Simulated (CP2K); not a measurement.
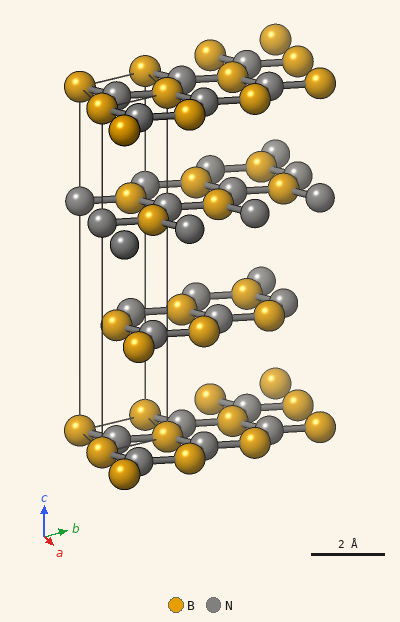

Fig. 1: The starting structure (ball-and-stick view of the cell 3 times as large as that of the calculation, set on its symmetry axes, repeated 2 × 3 × 1, seen slightly off an axis). Near neighbours in the crystal (not all of them lie inside the picture): B has 3 N at 1.44 Å; N has 3 B at 1.44 Å.

# BN: geometry relaxation (part 1 of 4)

BN (R3m, 2 atoms in the cell), computed with DFTB (no charge self-consistency), tables shipped with the program (CP2K 2026.2).

The structure derives from a Materials Project entry. The geometry comes from this level: r2scan-rvv10.

The input
```
&GLOBAL
 PROJECT run
 RUN_TYPE CELL_OPT
 PRINT_LEVEL LOW
&END GLOBAL
&MOTION
 &CELL_OPT
  OPTIMIZER BFGS
  KEEP_SPACE_GROUP T
  KEEP_SYMMETRY F
  EXTERNAL_PRESSURE [bar] 0.0
  PRESSURE_TOLERANCE [bar] 300
  MAX_FORCE 3e-4
  MAX_ITER 30
 &END CELL_OPT
 &PRINT
  &CELL
  &END CELL
  &FORCES
  &END FORCES
  &STRESS
  &END STRESS
 &END PRINT
&END MOTION
&FORCE_EVAL
 METHOD QS
 STRESS_TENSOR ANALYTICAL
 &DFT
  &QS
   METHOD DFTB
   &DFTB
    SELF_CONSISTENT F
    &PARAMETER
     PARAM_FILE_PATH DFTB/nonscc
     PARAM_FILE_NAME nonscc_parameter
    &END PARAMETER
   &END DFTB
  &END QS
  &POISSON
   &EWALD
    EWALD_TYPE SPME
    GMAX 25
   &END EWALD
  &END POISSON
  &KPOINTS
   SCHEME MONKHORST-PACK 7 7 7
   SYMMETRY F
   FULL_GRID F
  &END KPOINTS
  &SCF
   ADDED_MOS 8
   EPS_SCF 1e-6
   MAX_SCF 80
   &DIAGONALIZATION
   &END DIAGONALIZATION
   &MIXING
    METHOD DIRECT_P_MIXING
    ALPHA 0.3
   &END MIXING
   &SMEAR
    METHOD FERMI_DIRAC
    ELECTRONIC_TEMPERATURE [K] 232
   &END SMEAR
   &PRINT
    &ITERATION_INFO
    &END ITERATION_INFO
   &END PRINT
  &END SCF
 &END DFT
 &SUBSYS
  &CELL
   A 3.55920016 0.00000000 0.00000000
   B 2.68101955 2.34094852 0.00000000
   C 2.68101955 1.00575445 2.11388220
  &END CELL
  &COORD
   SCALED
   B 0.99968808 0.99968808 0.99968808
   N 0.33274492 0.33274492 0.33274492
  &END COORD
 &END SUBSYS
 &PRINT
  &STRESS_TENSOR
  &END STRESS_TENSOR
  &FORCES
  &END FORCES
 &END PRINT
&END FORCE_EVAL
```

Machine: 2 threads of Intel Xeon (Granite Rapids), 64 GiB of memory available, shared host.

Run as:
```bash
cp2k.psmp -i run.inp
```

Output
```
CP2K| version string:                                       CP2K version 2026.2
 CP2K|            td4 dftd4_v4_2 s_dftd3 mctc-lib tblite sirius libvori libbqb l
 CP2K|            libvdwxc hdf5 trexio greenx
 CP2K| Input file name                                                   run.inp

 GLOBAL| Force Environment number                                              1
 GLOBAL| Cholesky decomposition library                                ScaLAPACK
 GLOBAL| Direct generalized diagonalization requested                          F
 GLOBAL| Matrix multiplication library                                 ScaLAPACK

 GENERATE|  Preliminary Number of Bonds generated:                             0
 GENERATE|  Achieved consistency in connectivity generation.

              #####   #####        # ######  ####### ####### ######
             #     # #     #      #  #     # #          #    #     #
             #     # #           #   #     # #          #    #     #
             #     #  #####     #    #     # #####      #    ######
             #   # #       #   #     #     # #          #    #     #
             #    #  #     #  #      #     # #          #    #     #
              #### #  #####  #       ######  #          #    ######

                                    Version 0.2
                               J. Hutter and T. Heine

 EWALD| Summation is done by:                                               SPME
 EWALD| Alpha parameter [       ANGSTROM^-1]                              0.3500
 EWALD| Real Space Cutoff [          ANGSTROM]                            9.6398
 EWALD| G-space max. Miller index                         25        25        25
 EWALD| Spline interpolation order                                             6

 *** available. The full set of unoccupied MOs will be used. Use           ***
 *** 'ADDED_MOS -1' to always use all available MOs and to get rid of this ***
 *** warning.                                                              ***

 TOTAL NUMBERS AND MAXIMUM NUMBERS

  Total number of            - Atomic kinds:                                   2
                             - Atoms:                                          2
                             - Shell sets:                                     0
                             - Shells:                                         4
                             - Primitive Cartesian functions:                  0
                             - Cartesian basis functions:                      8
                             - Spherical basis functions:                      8

  Maximum angular momentum of the orbital basis functions:                     1

  LRI_AUX Basis:
  Total number of            - Shell sets:                                     0
                             - Shells:                                         4
                             - Primitive Cartesian functions:                  0
                             - Cartesian basis functions:                      8
                             - Spherical basis functions:                      8
                               Maximum angular momentum                        1

  RI_HXC Basis:
  Total number of            - Shell sets:                                     0
                             - Shells:                                         4
                             - Primitive Cartesian functions:                  0
                             - Cartesian basis functions:                      8
                             - Spherical basis functions:                      8
                               Maximum angular momentum                        1

  AUX_FIT ADMM-Basis:
  Total number of            - Shell sets:                                     0
                             - Shells:                                         4
                             - Primitive Cartesian functions:                  0
                             - Cartesian basis functions:                      8
                             - Spherical basis functions:                      8
                               Maximum angular momentum                        1

  Nuclear Basis:
  Total number of            - Quantum atomic kinds:                           0
                             - Quantum atoms:                                  0
                             - Shell sets:                                     0
                             - Shells:                                         4
                             - Primitive Cartesian functions:                  0
                             - Cartesian basis functions:                      8
                             - Spherical basis functions:                      8
                               Maximum angular momentum                        1
                        added MOs                                         4    0
                        --------------------------------------------------------
                        Smear method:                                FERMI_DIRAC
                        Electronic temperature [K]:                        232.0
                        Electronic temperature [a.u.]:                  7.35E-04
                        Accuracy threshold:                             1.00E-10
                        --------------------------------------------------------
                        No outer SCF

 CELL_OPT| Pressure tolerance [bar]:                                       300.0
 CELL_OPT| Keep volume of cell:                                               NO
 CELL_OPT| Keep angles between the cell vectors:                              NO
 CELL_OPT| Keep cell symmetry:                                                NO
 CELL_OPT| Constraint:                                                      NONE

 BFGS| Use rational function optimization for step estimation:                NO
 BFGS| Use model Hessian for initial guess:                                   NO
 BFGS| Restart Hessian:                                                       NO
 BFGS| Trust radius:                                                       0.472

 -------------------------------------------------------------------------------
 ----                   SPACE GROUP SYMMETRY INFORMATION                    ----
 -------------------------------------------------------------------------------
 SPGR| SPACE GROUP NUMBER:                                                   160
 SPGR| INTERNATIONAL SYMBOL:                                                 R3m
 SPGR| POINT GROUP SYMBOL:                                                    3m
 SPGR| SCHOENFLIES SYMBOL:                                                 C3v^5
 SPGR| NUMBER OF SYMMETRY OPERATIONS:                                          6
 SPGR| NUMBER OF UNIQUE ROTATIONS:                                             6
 SPGR| NUMBER OF REDUCED SYMMETRY OPERATIONS:                                  6
 SPGR| NUMBER OF PARTICLES AND SYMMETRIZED PARTICLES:                  2       2
 SPGR| NUMBER OF ATOMS AND SYMMETRIZED ATOMS:                          2       2
 SPGR| NUMBER OF SHELLS AND SYMMETRIZED SHELLS:                        0       0

 *******************************************************************************
 ***                     STARTING   CELL   OPTIMIZATION                      ***
 ***                                   BFGS                                  ***
 *******************************************************************************

 CELL| Volume [angstrom^3]:                                            17.612664
 CELL| Vector a [angstrom]:       3.559     0.000     0.000   |a| =     3.559200
 CELL| Vector b [angstrom]:       2.681     2.341     0.000   |b| =     3.559200
 CELL| Vector c [angstrom]:       2.681     1.006     2.114   |c| =     3.559200
 CELL| Angle (b,c), alpha [degree]:                                    41.126034
 CELL| Angle (a,c), beta  [degree]:                                    41.126034
 CELL| Angle (a,b), gamma [degree]:                                    41.126034
 CELL| Numerically orthorhombic:                                              NO
 CELL| Periodicity                                                           XYZ

 Extrapolation method: initial_guess

 Number of electrons:                                                          8
 Number of occupied orbitals:                                                  4
 Number of molecular orbitals:                                                 8

 Number of orbital functions:                                                  8
 Number of independent orbital functions:                                      8

 Diagonalization                       Time:      0.14             -3.5046911180
  Core Hamiltonian energy:                                     -3.81046676414893
  Repulsive potential energy:                                   0.30577564616016
  Dispersion energy:                                            0.00000000000000
  Electronic entropic energy:                                  -0.00000000000000
  Fermi energy:                                                -0.18669630497736

  Total energy:                                                -3.50469111798877

 ENERGY| Total FORCE_EVAL ( QS ) energy [hartree]             -3.504691117988771

 FORCES| Atomic forces [hartree/bohr]
 FORCES|   Atom     x               y               z               |f|
 FORCES|      1 -7.72627734E-05 -2.89845000E-05 -1.83074059E-05   8.45269099E-05
 FORCES|      2  7.72627734E-05  2.89845000E-05  1.83074059E-05   8.45269099E-05
 FORCES| Sum     4.33680869E-19 -1.19262239E-18  1.62630326E-19
 FORCES| Total atomic force                                       1.27940450E-18

 STRESS| Analytical stress tensor [bar]
 STRESS|                        x                   y                   z
 STRESS|      x        6.89894904685E+03  -2.19950412105E+04  -1.38927562455E+04
 STRESS|      y       -2.19950412105E+04   5.72794960048E+04  -5.21170906166E+03
 STRESS|      z       -1.38927562455E+04  -5.21170906166E+03   6.22388100745E+04
 STRESS| 1/3 Trace                                             4.21390850420E+04
 STRESS| Determinant                                          -1.99431300464E+13

 STRESS| Eigenvectors and eigenvalues of the analytical stress tensor [bar]
 STRESS|                        1                   2                   3
 STRESS| Eigenvalues  -4.64412438218E+03   6.55306870493E+04   6.55306924591E+04
 STRESS|      x           0.914062221694     -0.120692867950     -0.387199543515
 STRESS|      y           0.342900202751      0.739808021646      0.578881284947
 STRESS|      z           0.216586485788     -0.661904315391      0.717616172783

 SPGR STRESS| Symmetrized stress tensor [GPa]
 SPGR STRESS|                        x                   y                   z
 SPGR STRESS|      x        6.89894861717E-01  -2.19950407929E+00  -1.38927552392E+00
 SPGR STRESS|      y       -2.19950407929E+00   5.72794966319E+00  -5.21171152377E-01
 SPGR STRESS|      z       -1.38927552392E+00  -5.21171152377E-01   6.22388098770E+00
 SPGR STRESS| 1/3 Trace                                             4.21390850420E+00
 SPGR STRESS| Determinant                                          -1.99431300464E+01

 SPGR STRESS| Eigenvectors and eigenvalues of the symmetrized stress tensor [GPa]
 SPGR STRESS|                        1                   2                   3
 SPGR STRESS| Eigenvalues  -4.64412438218E-01   6.55306897111E+00   6.55306897973E+00
 SPGR STRESS|      x           0.914062222144     -0.386433699771     -0.123122904980
 SPGR STRESS|      y           0.342900201846      0.574222328462      0.743430002804
 SPGR STRESS|      z           0.216586485320      0.721760149341     -0.657383131210

 OPT| **************************************************************************
 OPT| Step number                                                              0
 OPT| Optimization method                                                   BFGS
 OPT| Total energy [hartree]                                       -3.5046911180
 OPT| Internal pressure [bar]                                   42139.0850420489
 OPT| Used time [s]                                                        0.236
 OPT| **************************************************************************
 OPT| Estimated peak process memory [MiB]                                    193

 --------------------------
 OPTIMIZATION STEP:      1
 --------------------------

 CELL| Volume [angstrom^3]:                                            17.668824
 CELL| Vector a [angstrom]:       3.561     0.000     0.000   |a| =     3.560540
 CELL| Vector b [angstrom]:       2.680     2.344     0.000   |b| =     3.560541
 CELL| Vector c [angstrom]:       2.680     1.005     2.117   |c| =     3.560541
 CELL| Angle (b,c), alpha [degree]:                                    41.187323
 CELL| Angle (a,c), beta  [degree]:                                    41.168916
 CELL| Angle (a,b), gamma [degree]:                                    41.168908
 CELL| Numerically orthorhombic:                                              NO
 CELL| Periodicity                                                           XYZ

 Extrapolation method: ASPC

 Number of electrons:                                                          8
 Number of occupied orbitals:                                                  4
 Number of molecular orbitals:                                                 8

 Number of orbital functions:                                                  8
 Number of independent orbital functions:                                      8

 Diagonalization                       Time:      0.13             -3.5047589218
  Core Hamiltonian energy:                                     -3.80823196787194
  Repulsive potential energy:                                   0.30347304605361
  Dispersion energy:                                            0.00000000000000
  Electronic entropic energy:                                  -0.00000000000006
  Fermi energy:                                                -0.10285765810977

  Total energy:                                                -3.50475892181833

 ENERGY| Total FORCE_EVAL ( QS ) energy [hartree]             -3.504758921818327

 FORCES| Atomic forces [hartree/bohr]
 FORCES|   Atom     x               y               z               |f|
 FORCES|      1  1.39675865E-05 -1.60391149E-04 -1.01485362E-04   1.90314720E-04
 FORCES|      2 -1.39675865E-05  1.60391149E-04  1.01485362E-04   1.90314720E-04
 FORCES| Sum     2.16840434E-19  5.96311195E-19  7.04731412E-19
 FORCES| Total atomic force                                       9.48289607E-19

 STRESS| Analytical stress tensor [bar]
 STRESS|                        x                   y                   z
 STRESS|      x        4.01657931497E+03  -1.66154454006E+04  -1.05026783663E+04
 STRESS|      y       -1.66154454006E+04   4.07057984934E+04  -1.88289426746E+03
 STRESS|      z       -1.05026783663E+04  -1.88289426746E+03   4.24920822301E+04
 STRESS| 1/3 Trace                                             2.90714866795E+04
 STRESS| Determinant                                          -9.94504365108E+12
```

Time and hardware: the CP2K run behind this (2 atoms in its input) needed 7.2 s (wall time) on 2 threads of Intel Xeon 6975P-C (Granite Rapids). The machine was shared with other jobs, which can slow a run.
